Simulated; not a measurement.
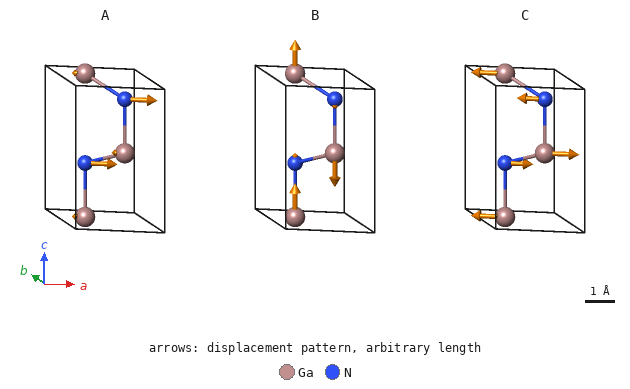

Modes of a crystal of GaN relaxed at 8 GPa, space group P6₃mc (No. 186), at the zone centre (one member of each degenerate set). The orange arrows are the displacements of the atoms (eigenvector over the root of the mass), of arbitrary overall length and sign. The picture is a ball-and-stick view of the cell of the calculation, seen slightly off an axis.

Theory: DFT PBE, scalar-relativistic, plane waves, PAW.

Frequencies are those without the non-analytic (LO–TO) term.

Give the symmetry species and the selection rules of each.

Answer. A is E₁, infrared- and Raman-active by symmetry (558 cm⁻¹). B is B₁, silent by symmetry (neither infrared- nor Raman-active) (333 cm⁻¹). C is E₂, Raman-active by symmetry (134 cm⁻¹).

The PBE phonon run behind this needed 1.7 min (wall time) on one thread of AMD EPYC 9R45 (Zen 5), with a peak memory of 1.4 GiB. The host was shared, and the program was a development build.
